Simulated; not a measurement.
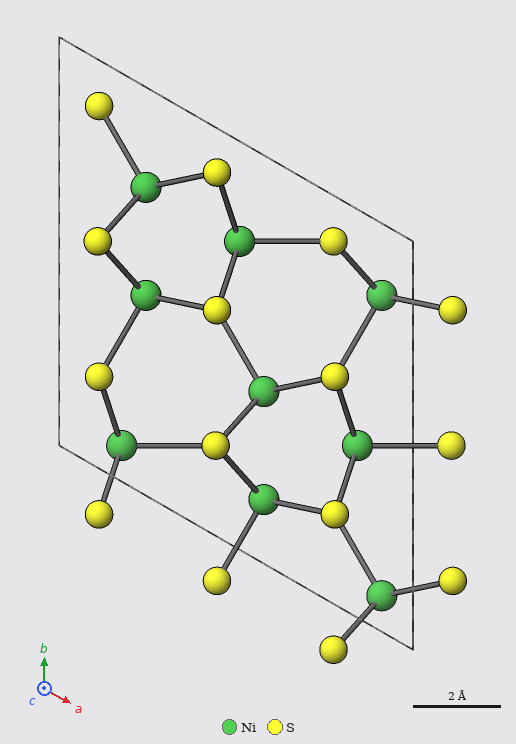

An orthographic ball-and-stick view of the structure, along the c axis. 1×1×2 cells are drawn; the solid outline is the conventional unit cell. Some atoms of the next cells are drawn as well.

Lattice: a = 9.409 Å, b = 9.409 Å, c = 3.094 Å, α = 90.00°, β = 90.00°, γ = 120.00°.

The composition is NiS.

Question: Which Bravais lattice does it have?

Answer: Rhombohedral (trigonal R) lattice; the crystal system is trigonal.

Question: What lies around Ni?

Answer: Five S at about 2.2 to 2.3 Å. Some metal-metal contacts may not be counted.

Question: How do the bonded atoms link up through the crystal?

Answer: The bonds build a three-dimensional framework.

Starting structure: a structure as deposited in the Crystallography Open Database. Earlier steps of the study may have refined or changed the cell and positions. The program was used for an electronic-structure calculation on it.

Run time: a run of the PBEsol single point behind this (6 atoms in its input) took 91 s of wall time on 2 threads of Intel Xeon 6975P-C (Granite Rapids), with a peak memory of 1.5 GiB. The host was shared, and the program was a development build.
